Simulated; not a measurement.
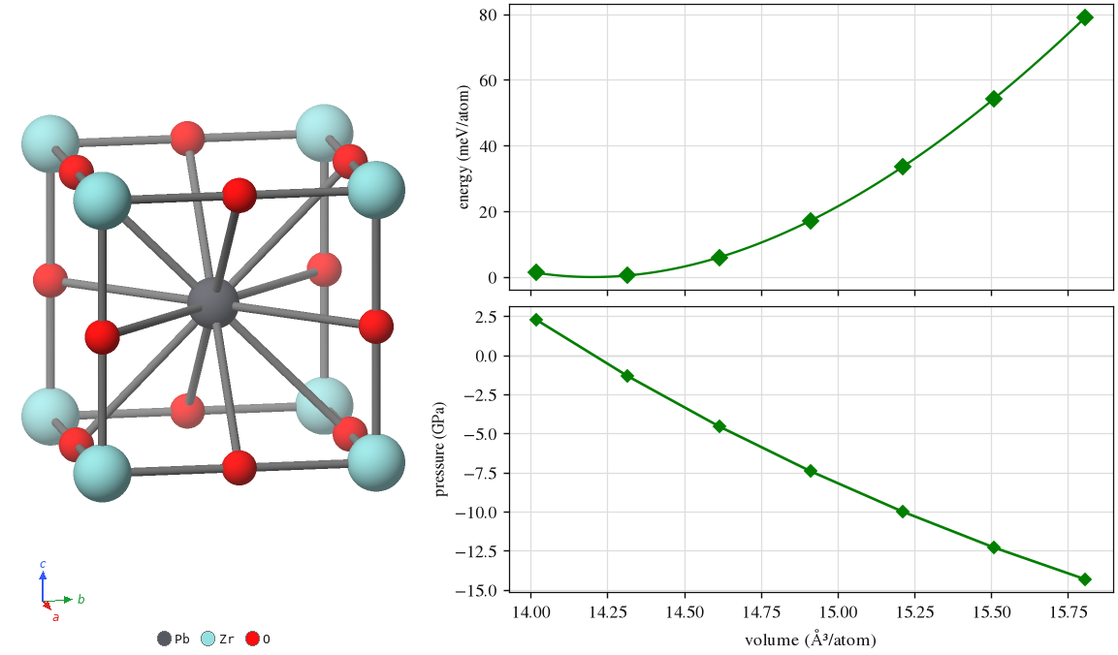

The plot gives the computed energy and pressure against volume for ZrPbO₃, space group Pm-3m (No. 221). The conventional cell is drawn beside the plot.

Structure:
```xyz
5
Lattice="4.2089 0.0000 0.0000 0.0000 4.2089 0.0000 0.0000 0.0000 4.2089" Properties=species:S:1:pos:R:3 pbc="T T T"
Pb    2.1045    2.1045    2.1045
Zr    0.0000    0.0000    0.0000
O     0.0000    2.1045    0.0000
O     0.0000    0.0000    2.1045
O     2.1045    0.0000    0.0000
```

Method: all-electron LAPW DFT, no spin polarisation; energies at scaled volumes of the given cell, shape and fractions fixed, counted from the fit's minimum, third-order Birch-Murnaghan fit. Level: PBEsol.

k mesh 6×6×6; occupations Fermi–Dirac; smearing width 0.05 eV; potentials all electron LAPW, scalar relativistic; program settings basis error eV/atom 0.001.

> How stiff is the solid, and where is its volume at rest?

A third-order Birch–Murnaghan fit gives V0 = 14.20 Å³/atom, B0 = 170 GPa and B′ = 4.4.

> Read off the course of the pressure.

It falls from 2.28 GPa at volume 14.02 Å³/atom to −14.33 GPa at 15.81 Å³/atom, and changes sign near 14.21 Å³/atom.

Keep in mind: spin-orbit coupling left out, heavy elements.

The computed values:

```json
{"volume (Å³/atom)": "14.02", "energy (meV/atom)": "1.30", "pressure (GPa)": "2.28"}
{"volume (Å³/atom)": "14.32", "energy (meV/atom)": "0.47", "pressure (GPa)": "-1.33"}
{"volume (Å³/atom)": "14.61", "energy (meV/atom)": "6.01", "pressure (GPa)": "-4.55"}
{"volume (Å³/atom)": "14.91", "energy (meV/atom)": "17.20", "pressure (GPa)": "-7.42"}
{"volume (Å³/atom)": "15.21", "energy (meV/atom)": "33.46", "pressure (GPa)": "-9.99"}
{"volume (Å³/atom)": "15.51", "energy (meV/atom)": "54.24", "pressure (GPa)": "-12.29"}
{"volume (Å³/atom)": "15.81", "energy (meV/atom)": "79.05", "pressure (GPa)": "-14.33"}
```

Time and hardware: the PBEsol equation of state behind this (5 atoms in its input) took 76 s (wall time) on 4 threads of Arm Neoverse V1. The host was shared, so the time is rough. The program was a development build.
